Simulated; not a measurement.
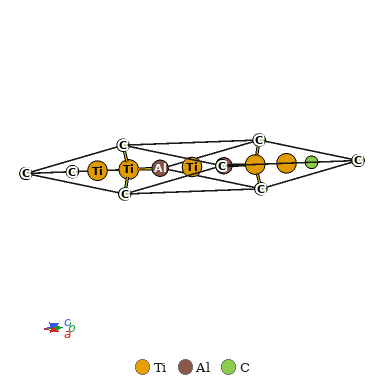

System: Ti₅Al₂C₃, space group R-3m (No. 166). The picture shows the cell.

Starting cell:
```xyz
10
Lattice="1.5110 0.8724 15.9340 -1.5110 0.8724 15.9340 0.0000 -1.7447 15.9340" Properties=species:S:1:pos:R:3 pbc="T T T"
Ti    0.0000    0.0000   23.9010
Ti    0.0000    0.0000   37.5007
Ti    0.0000    0.0000   32.9983
Ti    0.0000    0.0000   14.8037
Ti    0.0000    0.0000   10.3013
Al    0.0000    0.0000   28.4926
Al    0.0000    0.0000   19.3094
C     0.0000    0.0000   41.1063
C     0.0000    0.0000    6.6957
C     0.0000    0.0000    0.0000
```

Method: elastic stress-strain coefficients at zero temperature from small strains of the given cell, Voigt order xx yy zz yz xz xy, Cartesian axes of the cell vectors; plane waves with PAW datasets, Γ-centred k mesh. Level: LDA, no spin polarisation.

```
         setting        value
     wave cutoff       420 eV
          k mesh     12×12×12
     occupations  Fermi–Dirac
  smearing width      0.15 eV
            ions      relaxed
strain amplitude        0.005
```

What does the calculation give for the Young's modulus as a function of direction in the xy, xz and yz planes?

Over all directions E runs from 278 to 328 GPa, a ratio of 1.18. E is 327 GPa along x, 327 GPa along y and 278 GPa along z, and 307 GPa along the body diagonal x + y + z. The Hill averages are K = 165 GPa and G = 130 GPa, Poisson's ratio 0.19; K/G = 1.27, below Pugh's empirical 1.75, a sign of brittle behaviour.

Stiffness matrix C (GPa), Voigt order:
```
       xx     yy     zz     yz     xz     xy
xx  357.8   80.4   77.1   -1.2    0.0    0.0
yy   80.4  357.8   77.1    1.2    0.0    0.0
zz   77.1   77.1  304.8    0.0    0.0    0.0
yz   -1.2    1.2    0.0  125.8    0.0    0.0
xz    0.0    0.0    0.0    0.0  125.8   -1.2
xy    0.0    0.0    0.0    0.0   -1.2  138.7
```

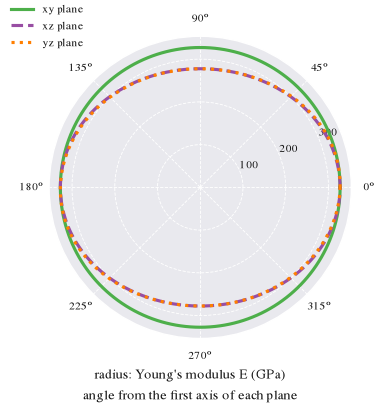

Caveats: metal sensitive to the k mesh.

Run time: the LDA elastic-constant run behind this (10 atoms in its input) took 33 min on 4 threads of Intel Xeon at 2.7 GHz, with a peak memory of 3.1 GiB. The command was `dft run input.yaml --threads 4 --pin off --max-ram 12288MiB --backend cpu --events-out ev --progress --plain --runs-dir out`. The host was shared, and the program was a development build.
